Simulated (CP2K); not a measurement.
**A series of single points on NiI2**

System: NiI2 (R-3m, 3 atoms in the cell).
Method: Kohn-Sham DFT of a periodic cell, PBEsol, GTH-PBE with UZH-TZVP basis (short-range sets on d metals), spin-polarised (CP2K 2026.2).

The 5 runs differ only in the geometry, by an even scaling of the cell at fixed fractional positions. The structure derives from an entry of the Crystallography Open Database.

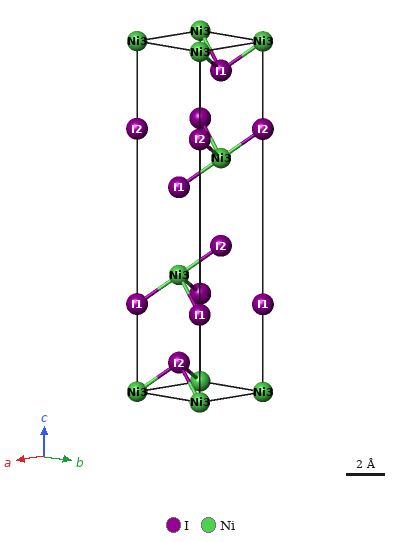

Figure 1. The structure of run 3 (ball-and-stick view of the cell 3 times as large as that of the calculation, set on its symmetry axes, seen at an oblique angle; atoms are numbered from 1 in the order of the input). An atom can appear more than once, as a periodic image.

## Input of run 3
```
&GLOBAL
  PROJECT nii2_eos
  RUN_TYPE ENERGY_FORCE
  PRINT_LEVEL LOW
&END GLOBAL
&FORCE_EVAL
  METHOD QS
  STRESS_TENSOR ANALYTICAL
  &DFT
    BASIS_SET_FILE_NAME BASIS_MOLOPT_UZH
    BASIS_SET_FILE_NAME BASIS_MOLOPT_UCL
    POTENTIAL_FILE_NAME POTENTIAL_UZH
    UKS T
    MULTIPLICITY 3
    WFN_RESTART_FILE_NAME previous-RESTART.kp
    &MGRID
      CUTOFF 600
      REL_CUTOFF 60
      NGRIDS 4
    &END MGRID
    &QS
      METHOD GPW
      EPS_DEFAULT 1.0E-10
    &END QS
    &KPOINTS
      SCHEME MONKHORST-PACK 8 8 8
      GAMMA_CENTERED T
      SYMMETRY T
      SYMMETRY_BACKEND SPGLIB
    &END KPOINTS
    &SCF
      SCF_GUESS RESTART
      EPS_SCF 1.0E-6
      MAX_SCF 150
      ADDED_MOS 15 17
      CHOLESKY OFF
      EPS_EIGVAL 1.0E-7
      &DIAGONALIZATION ON
        ALGORITHM STANDARD
      &END DIAGONALIZATION
      &MIXING ON
        METHOD PULAY_MIXING
        ALPHA 0.4
        BETA 1.5
        NBUFFER 6
      &END MIXING
      &SMEAR ON
        METHOD FERMI_DIRAC
        ELECTRONIC_TEMPERATURE 580.23
      &END SMEAR
    &END SCF
    &XC
      &XC_FUNCTIONAL
        &PBE
          PARAMETRIZATION PBESOL
        &END PBE
      &END XC_FUNCTIONAL
    &END XC
    &PRINT
      &KPOINTS ON
      &END KPOINTS
      &MULLIKEN ON
      &END MULLIKEN
      &MO ON
        ENERGIES T
        OCCUPATION_NUMBERS T
        &EACH
          QS_SCF 0
        &END EACH
        ADD_LAST NUMERIC
      &END MO
    &END PRINT
  &END DFT
  &SUBSYS
    &CELL
      A 6.8732314656 0.0000000000 0.0000000000
      B 5.7860415508 3.7098563249 0.0000000000
      C 5.7860415509 1.6956252398 3.2996801356
      PERIODIC XYZ
    &END CELL
    &COORD
      SCALED
      I   0.7500000000 0.7500000000 0.7500000000
      I   0.2500000000 0.2500000000 0.2500000000
      Ni  0.0000000000 0.0000000000 0.0000000000
    &END COORD
    &KIND I
      BASIS_SET TZVP-MOLOPT-PBE-GTH-q7
      POTENTIAL GTH-PBE-q7
    &END KIND
    &KIND Ni
      BASIS_SET TZVP-MOLOPT-SR-GTH-q18
      POTENTIAL GTH-PBE-q18
      POTENTIAL_FILE_NAME GTH_POTENTIALS
      MAGNETIZATION 1.0
    &END KIND
    &PRINT
      &ATOMIC_COORDINATES ON
      &END ATOMIC_COORDINATES
      &CELL ON
      &END CELL
    &END PRINT
  &END SUBSYS
  &PRINT
    &FORCES ON
    &END FORCES
    &STRESS_TENSOR ON
    &END STRESS_TENSOR
  &END PRINT
&END FORCE_EVAL
```

Command:
```bash
OMP_NUM_THREADS=1 cp2k.psmp -i nii2_eos.inp -o nii2_eos.out
```

Run 2 differs from it as follows:
```diff
-      A 6.8732314656 0.0000000000 0.0000000000
-      B 5.7860415508 3.7098563249 0.0000000000
-      C 5.7860415509 1.6956252398 3.2996801356
+      A 6.8261530602 0.0000000000 0.0000000000
+      B 5.7464098854 3.6844455526 0.0000000000
+      C 5.7464098855 1.6840110038 3.2770788774
```

## Results, with one run withheld

| run | volume per atom (Å³) | free energy per atom, from the lowest run given (meV) | pressure (GPa) | gap on the mesh (eV) |
| --- | --- | --- | --- | --- |
| 1 | 26.901 | 0.00 | 0.56 | 0.00 |
| 2 | 27.473 | ? | ? | ? |
| 3 | 28.046 | 4.20 | −1.34 | 0.00 |
| 4 | 29.191 | 19.15 | −2.79 | 0.00 |
| 5 | 29.763 | 30.25 | −3.41 | 0.05 |

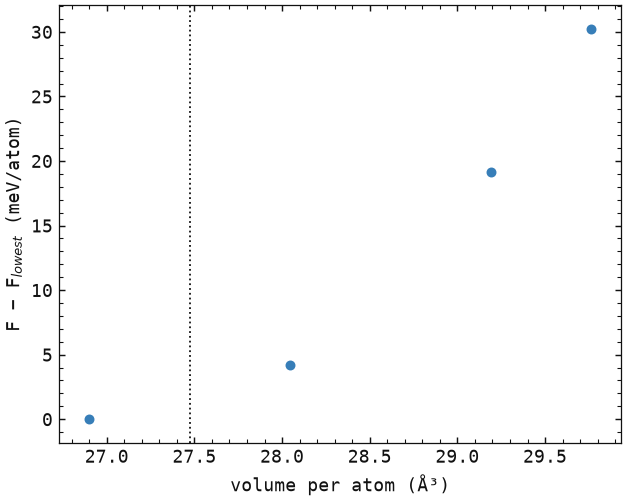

Figure 2. Free energy per atom of the runs given; the dotted line marks run 2.

Estimate the energy of run 2 from the others.

A quadratic polynomial in V^(−2/3) (the Birch–Murnaghan form), fitted to the 4 runs given, misses them by at most 0.08 meV per atom. With x = V^(−2/3) − 0.10733 Å⁻², it reads F = 8.2088 − 4723 x + 6.6643e+05 x² (meV per atom). At run 2 it gives 0.56 meV per atom, and the run itself gives 0.95. The slope of the fit gives a pressure −dF/dV of −0.59 GPa there, and the run prints −0.47 GPa. The two needn't agree exactly: the fit is approximate, and the printed stress carries an error of its own. The fit has its minimum at 27.087 Å³ per atom, where V d²F/dV² gives 43.1 GPa. Cell shape and fractional positions are held, so this is the stiffness under even scaling; the relaxed bulk modulus wasn't computed and can be far lower in a crystal of layers, chains or molecules like this one. The gap on the mesh lies between 0.00 eV (run 1) and 0.05 eV (run 5); run 2 has 0.00 eV. These are gaps of this functional on this mesh, which can miss the band edges; they aren't the measured gap.

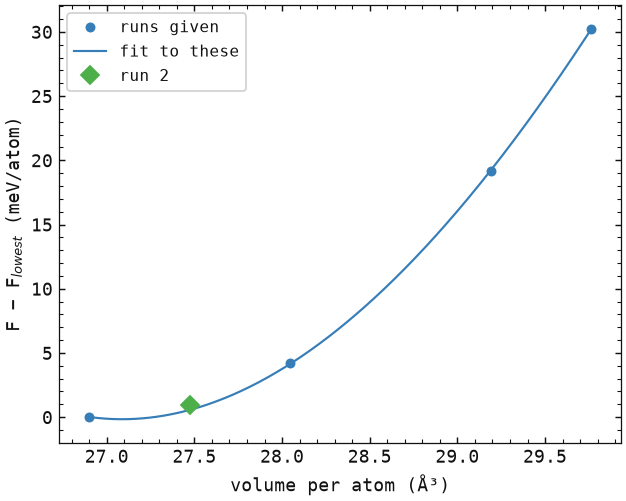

Figure 3. The fit and the withheld run.

## Some lines of the output (run 2)
```
[...]
 CELL| Volume [angstrom^3]:                                            82.420465
 CELL_REF| Volume [angstrom^3]:                                        82.420465
                        Smear method:                                FERMI_DIRAC
  Step     Update method      Time    Convergence         Total energy    Change
  Fermi energy:                                                 0.19030016546675
  Total energy:                                              -191.98211469486947
  Total energy (extrapolated to T->0):                       -191.98196914987111
 MO| E(Fermi):            0.190300 a.u.          5.178331 eV
```

Timing: 5 timed runs behind this (PBEsol single point; inputs of 3 atoms) took 2.7 to 5.6 min of wall time each (median 2.9 min), on one thread of Arm Neoverse V2. The hosts were shared with other jobs.
